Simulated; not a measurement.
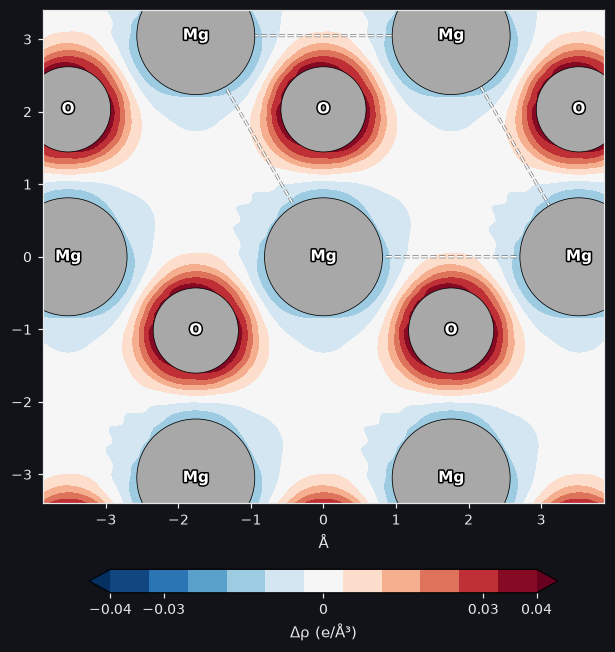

MgO. Difference of the valence pseudo-densities of two functionals at the same geometry, on the (001) plane of the calculation cell: r2SCAN less LDA.

Space group P6₃/mmc; a structure taken from a database or generated by program, which may or may not match a known phase.

Both computed with an electronic-structure code (plane waves, PAW), on the same k-point mesh. Grey discs cover the atomic cores.

Question: What does the difference map show?

Answer: Against LDA, r2SCAN gives less density around Mg (−0.007 e/Å³ on average at 1.0 Å from the nucleus), more density around O (+0.023 e/Å³ on average at 0.7 Å from the nucleus) and a change of −0.006 e/Å³ at the midpoint of Mg–O.

Time and hardware: of two timed runs behind this (inputs of 4 atoms), the shorter took 29 s of wall time and the longer 33 s, on one thread of Arm Neoverse V2. The hosts were shared, and the program was a development build.
